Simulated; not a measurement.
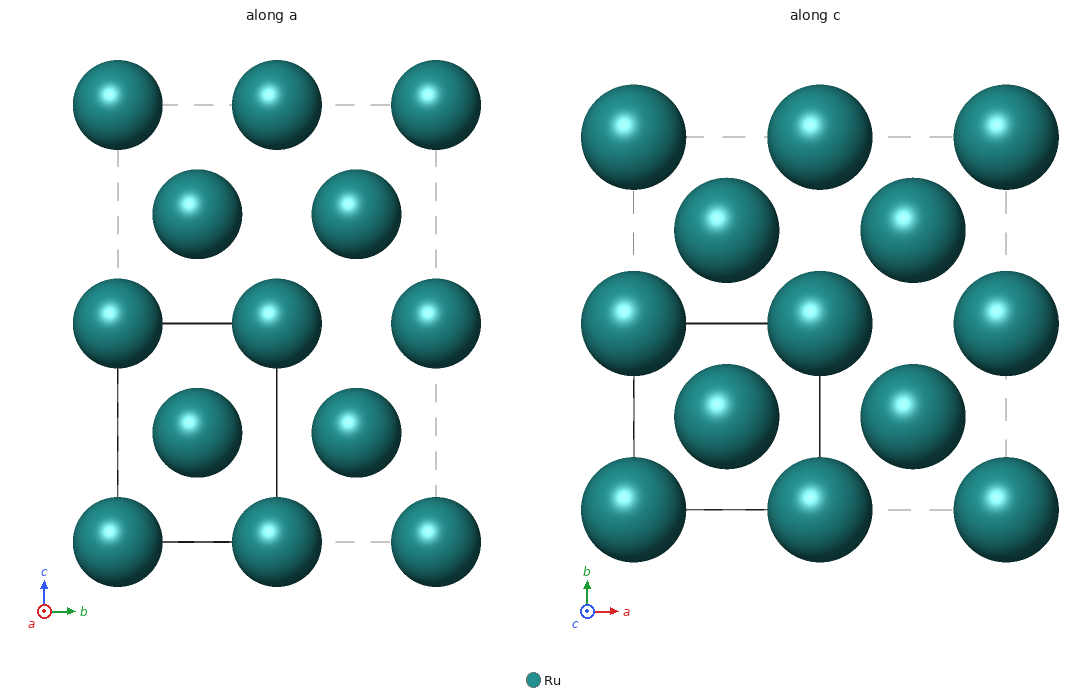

An orthographic spheres-only view of the structure, along the a axis and along the c axis. 2×2×2 cells are drawn; the solid outline is the conventional unit cell.

Ru, space group I4/mmm (No. 139), a = 2.79 Å, b = 2.79 Å, c = 3.83 Å, α = 90.00°, β = 90.00°, γ = 90.00°.

Computational set-up: unnamed code, DFT LDA, scalar-relativistic, plane waves, PAW, a plane-wave cutoff of 420 eV, k-points about 0.13 Å⁻¹ apart, Gaussian smearing of 0.15 eV, no spin polarisation.

**Metal or not?**

A metal: bands cross the Fermi level.

**What pressure does the calculation give for this cell?**

The computed pressure is -33.3 GPa (stretched: it would shrink). The stress isn't hydrostatic: its largest component is 35.4 GPa in size.

It goes back to a structure as deposited in the Crystallography Open Database. The cell was then strained or its atoms displaced on purpose. The program was used for an electronic-structure calculation on it.

At this level of theory the cell isn't at rest (stretched, at -33 GPa), so its distances can differ from those at equilibrium, the more so the softer the solid.

Cost: the LDA single point behind this took 4.3 s of wall time on one thread (processor not recorded). Launch command: `dft run input.yaml --threads 1 --pin off --max-ram 1228MiB --backend cpu --events-out ev --progress --plain --runs-dir out`. The program was a development build.
